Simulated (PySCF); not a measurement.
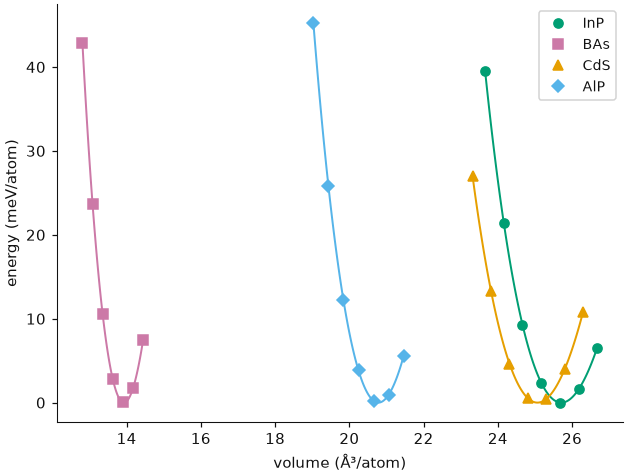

Calculation (PySCF 2.14.0): periodic DFT in Gaussian orbitals, no spin polarisation; energies at scaled volumes of the given cell, shape and fractions fixed, counted from the fit's minimum, third-order Birch-Murnaghan fit. Level: LDA.

- occupations: Fermi–Dirac
- smearing width: 0.05 eV
- potentials: DZVP MOLOPT SR/GTH PBE

Caption: Energy against volume, with one curve for each compound, for AlP, BAs, CdS and InP (all in space group F-43m (No. 216)).

Settings that differ: InP: density cutoff 93 Ha, k mesh 3×3×3; BAs: density cutoff 91 Ha, k mesh 4×4×4; CdS: density cutoff 78 Ha, k mesh 3×3×3; AlP: density cutoff 50 Ha, k mesh 6×6×6.

The fitted equilibrium volumes, smallest first, are BAs 13.928, AlP 20.783, CdS 25.065, InP 25.710 Å³/atom. The fitted bulk moduli, smallest first, are CdS 62.5, InP 63.2, AlP 84.7, BAs 133.1 GPa.

Limits of the calculation: coarse k mesh (InP, BAs, CdS).

Timing: 4 timed runs behind this (inputs of 2 atoms) took 4.2 to 46 min of wall time each, on 4 threads of Intel Xeon at 2.5 GHz (Skylake/Cascade Lake). The hosts were shared with other jobs.
